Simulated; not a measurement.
## Run report: CuO, geometry relaxation (part 1 of 2)

System: CuO (4 atoms in the cell).
Method: DFT r2SCAN+U, scalar-relativistic, plane waves, PAW, Ueff = 4 eV on Cu d, spin-polarised.

The structure derives from a Materials Project entry. It belongs to a series of runs on one base structure; here: relaxed at -1 GPa. Figures and captions count atoms from 1; the log counts them from 0 in places.

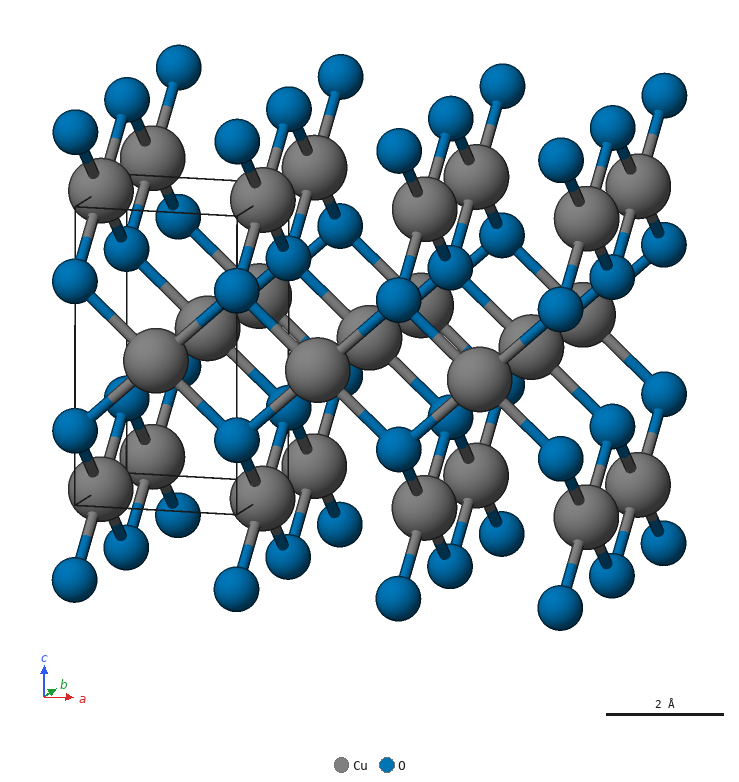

Figure 1. The starting structure (ball-and-stick view of the cell of the calculation, repeated 3 × 2 × 1, seen slightly off an axis; bonded neighbours outside the cell are drawn too). An atom can appear more than once, as a periodic image. Near neighbours in the periodic cell (some may lie outside the picture): Cu has 4 O at 1.95 Å; O has 4 Cu at 1.95 Å.

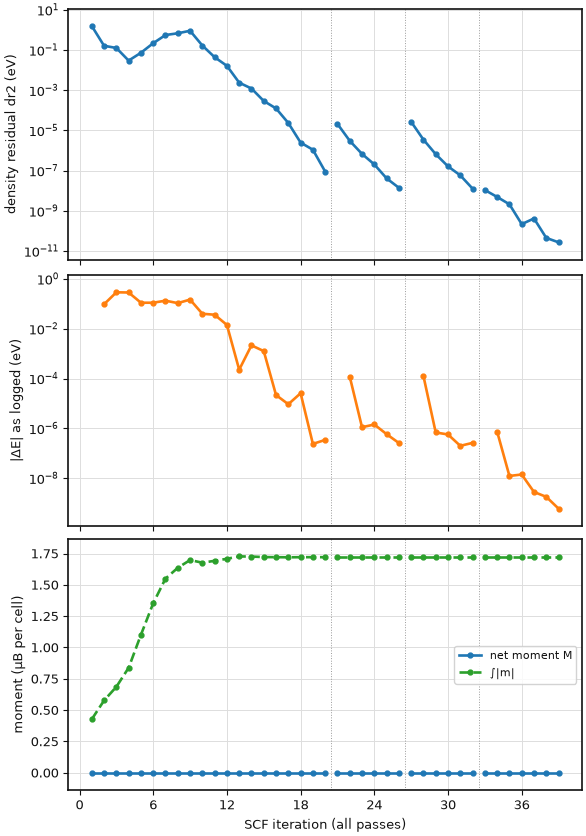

Figure 2. Convergence of the self-consistent field: density residual dr2, size of the energy change and magnetic moment against the SCF iteration. The dotted lines part the SCF passes of the relaxation: geometry steps, rejected trials and re-solves on a re-selected basis. The passes take 20, 6, 6 and 7 iterations. The net moment stays at 0.0 μB per cell.

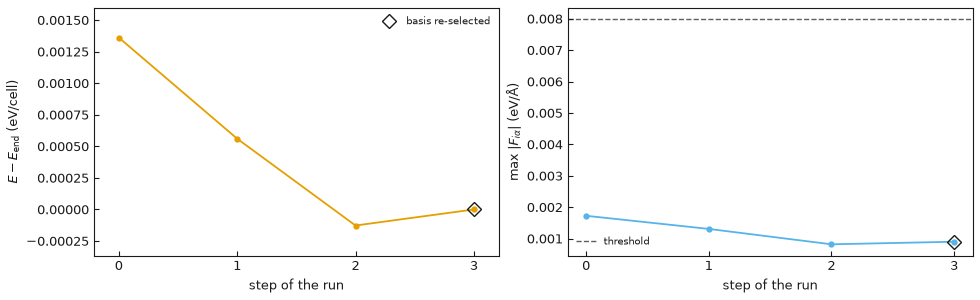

Figure 3. Progress of the relaxation, step by step (the first geometry is step 0 here and step 1 in the log). After 2 geometry steps the energy has fallen by 1.5 meV per cell of the calculation. The largest force component goes from 0.0017 to 0.0009 eV/Å. Pressure: −1.67 GPa at the start and −1.01 GPa at the end. No atom moves by more than 0.005 Å relative to the cell. The volume changes by −0.3 %, with a = b 2.896 → 2.895 Å (0.0 %), c 5.211 → 5.198 Å (−0.3 %). The space group, which depends on the tolerance, stays C2/c (No. 15). A last SCF at the same geometry on a re-selected plane-wave basis shifts the energy by +0.1 meV per cell of the calculation. (Atoms are counted from 1 in the order of the input.)

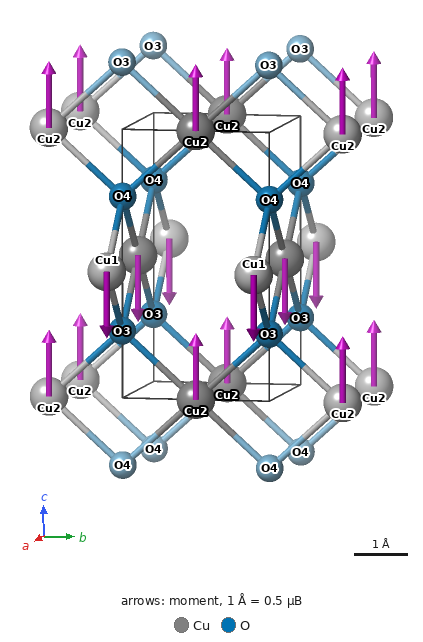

Figure 4. Magnetic moments of the sites as pink arrows (ball-and-stick view of the cell of the calculation, seen slightly off an axis; neighbours outside the cell are drawn fainter; atoms are numbered from 1 in the order of the input); small moments hardly show. The run is collinear, so the axis drawn is arbitrary. Site moments: Cu1 (−0.65 μB); Cu2 (0.65 μB). They are counted near the atoms and needn't add up to the moment of the cell.

These pictures come from the run below.

Input file
```yaml
crystal:
  lattice:
    - [2.895697131, 0.001229012, -0.0001203898]
    - [0.0405214458, 2.8954903527, 9.95e-08]
    - [0.0173847331, 0.0173524759, 5.2111762812]
  atoms:
    - { symbol: Cu, position: [0.5, 0.0, 0.5], spin: -0.71 }
    - { symbol: Cu, position: [0.0, 0.5, 0.0], spin: 0.71 }
    - { symbol: O, position: [0.0015252935, 0.9984057305, 0.2499998062] }
    - { symbol: O, position: [0.9984747065, 0.0015942695, 0.7500001938] }
basis:
  ecutwfc: 500
kpoints:
  mp_grid: { grid: [10, 10, 6] }
hamiltonian:
  xc: r2scan
  hubbard: { sites: [{ species: Cu, l: d, u_eff: 4.0 }] }
scf:
  occupations: { method: gaussian, width: 0.02 }
output:
  forces: true
  stress: true
  eigenvalues: true
  populations: true
magnetization:
  spin_polarized: true
relax:
  adjacent_minimum: "off"
  f_tol: 0.008
  max_steps: 50
  cell: { stress_tol: 0.08, p_target: -1.0 }
```

Command:
```bash
dft run input.yaml --threads 1 --pin off --max-ram 2560MiB --backend cpu --events-out ev --progress --plain --runs-dir out
```

The program's output
```
Cu: projections on atomic orbitals take those of the free atom [Ne] 3s2 3p6 3d10 4s1, of charge +0.00 (hamiltonian.pseudopotentials.projection_atoms); the dataset's partial waves leave at most 2.0e-6 of an orbital's norm unspanned inside its sphere
O: projections on atomic orbitals take those of the free atom [He] 2s2 2p4, of charge +0.00 (hamiltonian.pseudopotentials.projection_atoms); the dataset's partial waves leave at most 1.9e-8 of an orbital's norm unspanned inside its sphere
Engine: dft, x86_64-unknown-linux-gnu
Pseudopotentials: kind: paw
Pseudopotential: Cu, paw, valence charge 19, recommended cutoff 500 eV (meta_gga), Cu.paw
Pseudopotential: O, paw, valence charge 6, recommended cutoff 500 eV (meta_gga), O.paw
Functional definition: r2SCAN
  parameter k0 = 0.174
  parameter k1 = 0.065
  parameter a1 = 4.9479
  exchange = r2scan_x(k0 = k0, k1 = k1, a1 = a1)
  correlation = r2scan_c
Crystal: 4 atoms, lattice volume = 43.693 Å³
Basis set: ecut = 500 eV, 1107 PW (Γ), exchange–correlation on 96×96×160 points (64 copies of the dense FFT grid, shifted against one another)
Bands: 31, of which v1, the nominal top of the filled ones, is band 25 counted from 1 (24 counted from 0)
Symmetry: 2 space group operations
Space group: P-1 (ITA 2), of the structure as read, at distance tolerance 3.5e-5 Å
Magnetic group: BNS 2.4 (UNI 4), of the structure as read, at distance tolerance 3.5e-5 Å
k-points: 304 of 600
Non-local potential: Cu, projectors of the file, l = 0: 3, l = 1: 2, l = 2: 3, l = 3: 1
Non-local potential: O, projectors of the file, l = 0: 2, l = 1: 2, l = 2: 1
PAW form: soft (Blöchl's): semilocal exchange-correlation on the pseudo side does not see the compensation charge
PAW frozen core: Cu, regenerated for the run's functional (the file was generated under x = pbe(κ = 0.804, μ = 0.2195149727645171), c = pbe(β = 0.06672455060314922))
PAW frozen core: O, regenerated for the run's functional (the file was generated under x = pbe(κ = 0.804, μ = 0.2195149727645171), c = pbe(β = 0.06672455060314922))
PAW one-centre angular grid: Cu, 590 points (default); XC on 160 Gauss nodes
PAW one-centre angular grid: O, 302 points (default); XC on 160 Gauss nodes
Initial density: superposition of atomic densities (chi_scale 0.1, normalization cell, long waves kept (reshape's long-wave potential 0.00 eV rms))
Starting moments: Σ|m| = 1.42 μB on 2 of 4 sites
Starting magnetic order: compensated ferrimagnet; no operation exchanges its spin sublattices
Initial wavefunctions: pseudopotential atomic-orbital guess
Functional: x = r2scan, c = r2scan; τ floored in thin density (d = 2e-4 eV/Å³)
SCF iter   1: F=—  HF=-14394.796777 eV  |F-HF|=—  |Δ(HF+E_count)|=         —  Δρ=6.74e-2 (↑6.74e-2 ↓6.74e-2)  dr2=1.57e0  dr2_τ=1.58e-2  dr2_m=1.22e0  M=0.000 μB ∫|m|=0.427 μB  β_m=0.30  ethr=3.10e-3  ⟨swp⟩=5.0  Hψ=67141  notcnv=0
preconditioner: auto → Kerker (q_TF=auto, 2.790 Å⁻¹)  [metal: Δε(μ)=0.002 eV  Ē_g=14.052 eV  σ=0.020 eV  W_gap=0.05  n_scr=16 (ndim 8)  ℏωp=32.8 eV  f_vac=0.005  D(μ)=2.14/eV (n_scr^D=16)]
spin=Collinear: Kerker preconditioning applied to the charge; magnetization (m = ρ↑ − ρ↓) channel mixes plain (no charge-response kernel on spin).
SCF iter   2: F=—  HF=-14394.892303 eV  |F-HF|=—  |Δ(HF+E_count)|=   9.55e-2  Δρ=3.69e-2 (↑3.69e-2 ↓3.69e-2)  dr2=1.63e-1  dr2_τ=1.12e-2  dr2_m=4.04e-1  M=0.000 μB ∫|m|=0.577 μB  β_m=0.30  ethr=3.10e-3  ⟨swp⟩=2.5  Hψ=32396  notcnv=0  defer=932  κ⁻¹=1.0e0(r=1)
SCF iter   3: F=—  HF=-14395.180077 eV  |F-HF|=—  |Δ(HF+E_count)|=   2.88e-1  Δρ=2.39e-2 (↑2.39e-2 ↓2.39e-2)  dr2=1.27e-1  dr2_τ=3.46e-3  dr2_m=1.35e-1  M=-0.000 μB ∫|m|=0.686 μB  β_m=0.30  ethr=3.25e-4  ⟨swp⟩=2.1  Hψ=26389  notcnv=0  defer=932  κ⁻¹=5.3e-3(r=2)
SCF iter   4: F=—  HF=-14395.463368 eV  |F-HF|=—  |Δ(HF+E_count)|=   2.83e-1  Δρ=1.07e-2 (↑1.07e-2 ↓1.06e-2)  dr2=2.99e-2  dr2_τ=8.39e-4  dr2_m=3.39e-2  M=0.000 μB ∫|m|=0.838 μB  β_m=1.00  ethr=2.53e-4  ⟨swp⟩=2.7  Hψ=32701  notcnv=0  defer=928  κ⁻¹=2.6e-3(r=3)
SCF iter   5: F=—  HF=-14395.573267 eV  |F-HF|=—  |Δ(HF+E_count)|=   1.10e-1  Δρ=1.40e-2 (↑1.40e-2 ↓1.40e-2)  dr2=7.32e-2  dr2_τ=5.07e-4  dr2_m=5.87e-2  M=-0.000 μB ∫|m|=1.101 μB  β_m=1.00  ethr=5.98e-5  ⟨swp⟩=2.1  Hψ=40054  notcnv=0  defer=940  κ⁻¹=3.8e-4(r=4)
SCF iter   6: F=—  HF=-14395.683324 eV  |F-HF|=—  |Δ(HF+E_count)|=   1.10e-1  Δρ=1.74e-2 (↑1.74e-2 ↓1.74e-2)  dr2=2.19e-1  dr2_τ=1.11e-3  dr2_m=6.22e-2  M=0.000 μB ∫|m|=1.353 μB  β_m=1.00  ethr=5.98e-5  ⟨swp⟩=2.0  Hψ=37039  notcnv=0  defer=936  κ⁻¹=6.4e-5(r=5)
SCF iter   7: F=—  HF=-14395.816726 eV  |F-HF|=—  |Δ(HF+E_count)|=   1.33e-1  Δρ=2.27e-2 (↑2.25e-2 ↓2.27e-2)  dr2=5.59e-1  dr2_τ=2.54e-3  dr2_m=4.54e-2  M=0.000 μB ∫|m|=1.550 μB  β_m=1.00  ethr=5.98e-5  ⟨swp⟩=2.9  Hψ=36580  notcnv=0  defer=940  κ⁻¹=1.4e-5(r=6)
SCF iter   8: F=—  HF=-14395.923015 eV  |F-HF|=—  |Δ(HF+E_count)|=   1.06e-1  Δρ=2.27e-2 (↑2.27e-2 ↓2.27e-2)  dr2=6.82e-1  dr2_τ=2.17e-3  dr2_m=1.21e-2  M=0.000 μB ∫|m|=1.636 μB  β_m=1.00  ethr=5.98e-5  ⟨swp⟩=2.2  Hψ=25573  notcnv=0  defer=925  κ⁻¹=1.1e-5(r=7)
SCF iter   9: F=—  HF=-14396.069750 eV  |F-HF|=—  |Δ(HF+E_count)|=   1.47e-1  Δρ=2.60e-2 (↑2.60e-2 ↓2.59e-2)  dr2=9.11e-1  dr2_τ=2.85e-3  dr2_m=8.22e-3  M=0.000 μB ∫|m|=1.698 μB  β_m=0.30  ethr=5.98e-5  ⟨swp⟩=2.0  Hψ=22586  notcnv=0  defer=942
Mixer restart at iter 9: flushing history
spin-set hold released at iteration 9 (site moments contracting): the magnetisation degrees of freedom join the quasi-Newton model from the next iteration; the mixer history was flushed
SCF iter  10: F=—  HF=-14396.030083 eV  |F-HF|=—  |Δ(HF+E_count)|=   3.97e-2  Δρ=1.01e-2 (↑1.01e-2 ↓1.01e-2)  dr2=1.68e-1  dr2_τ=1.65e-3  dr2_m=7.48e-4  M=0.000 μB ∫|m|=1.677 μB  β_m=0.30  ethr=5.98e-5  ⟨swp⟩=3.0  Hψ=39212  notcnv=0  defer=942  κ⁻¹=1.0e0(r=1)
SCF iter  11: F=—  HF=-14396.066360 eV  |F-HF|=—  |Δ(HF+E_count)|=   3.63e-2  Δρ=5.54e-3 (↑5.54e-3 ↓5.53e-3)  dr2=4.42e-2  dr2_τ=2.11e-4  dr2_m=9.14e-4  M=0.000 μB ∫|m|=1.692 μB  β_m=0.30  ethr=5.98e-5  ⟨swp⟩=2.0  Hψ=40295  notcnv=0  defer=946  κ⁻¹=2.8e-2(r=2)
SCF iter  12: F=—  HF=-14396.080438 eV  |F-HF|=—  |Δ(HF+E_count)|=   1.41e-2  Δρ=3.90e-3 (↑3.90e-3 ↓3.90e-3)  dr2=1.64e-2  dr2_τ=1.59e-4  dr2_m=1.17e-3  M=0.000 μB ∫|m|=1.708 μB  β_m=0.30  ethr=5.98e-5  ⟨swp⟩=2.7  Hψ=33203  notcnv=0  defer=946  κ⁻¹=2.8e-3(r=3)
SCF iter  13: F=—  HF=-14396.080212 eV  |F-HF|=—  |Δ(HF+E_count)|=   2.26e-4  Δρ=1.95e-3 (↑1.95e-3 ↓1.95e-3)  dr2=2.39e-3  dr2_τ=4.52e-5  dr2_m=3.78e-4  M=0.000 μB ∫|m|=1.727 μB  β_m=0.30  ethr=3.29e-5  ⟨swp⟩=2.3  Hψ=36470  notcnv=0  defer=946  κ⁻¹=7.7e-4(r=4)
SCF iter  14: F=—  HF=-14396.082351 eV  |F-HF|=—  |Δ(HF+E_count)|=   2.14e-3  Δρ=1.24e-3 (↑1.24e-3 ↓1.24e-3)  dr2=1.22e-3  dr2_τ=8.28e-6  dr2_m=3.13e-6  M=0.000 μB ∫|m|=1.726 μB  β_m=0.30  ethr=4.78e-6  ⟨swp⟩=2.0  Hψ=34549  notcnv=0  defer=946  κ⁻¹=8.0e-5(r=5)
SCF iter  15: F=—  HF=-14396.083609 eV  |F-HF|=—  |Δ(HF+E_count)|=   1.26e-3  Δρ=5.73e-4 (↑5.72e-4 ↓5.73e-4)  dr2=2.93e-4  dr2_τ=2.36e-6  dr2_m=3.12e-5  M=0.000 μB ∫|m|=1.722 μB  β_m=0.30  ethr=2.43e-6  ⟨swp⟩=2.0  Hψ=33922  notcnv=0  defer=946  κ⁻¹=2.4e-5(r=6)
SCF iter  16: F=—  HF=-14396.083631 eV  |F-HF|=—  |Δ(HF+E_count)|=   2.17e-5  Δρ=3.86e-4 (↑3.86e-4 ↓3.86e-4)  dr2=1.25e-4  dr2_τ=7.16e-7  dr2_m=2.42e-5  M=0.000 μB ∫|m|=1.721 μB  β_m=0.30  ethr=5.86e-7  ⟨swp⟩=1.0  Hψ=17940  notcnv=0  defer=946  κ⁻¹=1.5e-5(r=7)
SCF iter  17: F=—  HF=-14396.083621 eV  |F-HF|=—  |Δ(HF+E_count)|=   9.30e-6  Δρ=1.96e-4 (↑1.95e-4 ↓1.96e-4)  dr2=2.35e-5  dr2_τ=1.79e-7  dr2_m=3.60e-6  M=0.000 μB ∫|m|=1.720 μB  β_m=0.30  ethr=2.49e-7  ⟨swp⟩=2.0  Hψ=27648  notcnv=0  defer=946  κ⁻¹=1.5e-7(r=8)
SCF iter  18: F=—  HF=-14396.083647 eV  |F-HF|=—  |Δ(HF+E_count)|=   2.57e-5  Δρ=5.35e-5 (↑5.31e-5 ↓5.35e-5)  dr2=2.50e-6  dr2_τ=2.74e-8  dr2_m=5.46e-8  M=0.000 μB ∫|m|=1.721 μB  β_m=0.30  ethr=4.71e-8  ⟨swp⟩=2.0  Hψ=27294  notcnv=0  defer=946  κ⁻¹=2.7e-6(r=8)
SCF iter  19: F=—  HF=-14396.083647 eV  |F-HF|=—  |Δ(HF+E_count)|=   2.38e-7  Δρ=3.34e-5 (↑3.32e-5 ↓3.34e-5)  dr2=1.10e-6  dr2_τ=8.89e-9  dr2_m=5.11e-8  M=0.000 μB ∫|m|=1.721 μB  β_m=0.30  ethr=5.00e-9  ⟨swp⟩=2.7  Hψ=29534  notcnv=0  defer=946  κ⁻¹=9.9e-7(r=8)
SCF iter  20: F=-14396.083646 eV  HF=-14396.083646 eV  |F-HF|=1.54e-8  |Δ(HF+E_count)|=   3.44e-7  Δρ=1.01e-5 (↑1.00e-5 ↓1.01e-5)  dr2=9.04e-8  dr2_τ=1.08e-9  dr2_m=3.25e-9  M=0.000 μB ∫|m|=1.721 μB  ethr=2.00e-10  ⟨swp⟩=7.3  Hψ=81753  notcnv=0
SCF 1 converged in 20 iterations: F = -14396.083646 eV  dr2 = 9.04e-8
  greatest PAW one-centre occupation: 1.000 electrons in one spin orbital (limit 2), on the Cu atom at site 0 (counted from 0), in its partial waves of l = 0
relax step   1: F+E_penalty+E_count = -14396.08364641 eV  Δ(F+E_penalty+E_count) = +0.000e0 eV  max|allowed force component| = 1.728e-3 eV/Å  Δτ_max = 0.0000 Å  P = -1.668 GPa  Ω = 43.693 Å³  (20 SCF iters, dr2 threshold 1.00e-7 eV, accepted)
Crystal: 4 atoms, lattice volume = 43.630 Å³
Basis set: ecut = 500 eV, 1103 PW (Γ), exchange–correlation on 96×96×160 points (64 copies of the dense FFT grid, shifted against one another)
Initial density: handed on by an earlier stage of this run
Starting moments: Σ|m| = 1.42 μB on 2 of 4 sites; this step starts from the density that it was given
Initial wavefunctions: those handed on with the density
iter 1 solved again at ethr=4.68e-8 eV; its pass at ethr=3.10e-3 eV (dr2=2.34e-5 eV) is discarded
```

The run behind this (4 atoms in its input) took 7.7 min (wall time) on one thread of Intel Xeon at 2.7 GHz, with a peak memory of 1.4 GiB. The host was shared, so the time is rough. The program was a development build.
